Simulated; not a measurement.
Input structure:

```
Mo S
1.0
     3.26704    0.00000    0.00000
    -1.63352    2.82934    0.00000
     0.00000    0.00000   12.37835
Mo S
2 4
Direct
  0.66667 0.33333 0.25000
  0.33333 0.66667 0.75000
  0.66667 0.33333 0.62736
  0.33333 0.66667 0.37264
  0.66667 0.33333 0.87264
  0.33333 0.66667 0.12736
```

Before looking at a picture, describe the arrangement of atoms.

Chemical formula MoS2. It belongs to space group P6_3/mmc (No. 194) and has a primitive hexagonal lattice. The arrangement is known as 2H molybdenite (MoS₂) type. The cell comprises 2 formula units: 2 Mo, 4 S. The polyhedra are MoS6 trigonal prisms; they share edges. Each Mo has six S in a trigonal prismatic arrangement at 2.42 Å. Each S is bonded to three Mo in a trigonal pyramidal arrangement at 2.42 Å. Some metal-metal contacts may not be counted. The contacts within bonding distance build MoS2 layers parallel to (001).

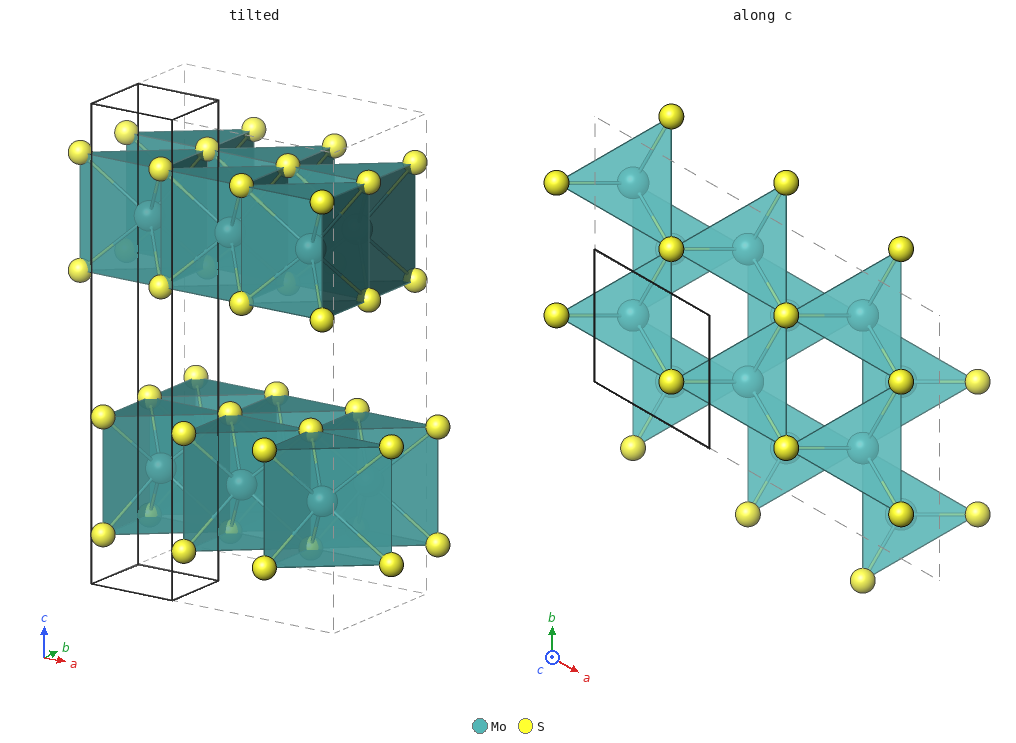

A polyhedral picture of a crystal structure, seen slightly off an axis and along the c axis. The conventional unit cell (solid box) is repeated to 3×2×1 cells. A few atoms beyond the faces are included. Colours: molybdenum teal, sulfur yellow.

It goes back to a structure listed in the Materials Project. Later steps of the study changed the cell or its atoms. An electronic-structure calculation with the program was run on it.

At this level of theory the cell isn't at rest (stretched, at -6 GPa), so its distances can differ from those at equilibrium, the more so the softer the solid.

The run behind this (6 atoms in its input, 2 SCF iterations) took 18 s of wall time on one thread of Arm Neoverse V1, with a peak memory of 0.4 GiB. Command: `dft run input.yaml --threads 1 --pin off --max-ram 2560MiB --backend cpu --events-out ev --progress --plain --runs-dir out`. The host was shared, so the time is rough. The program was a development build.
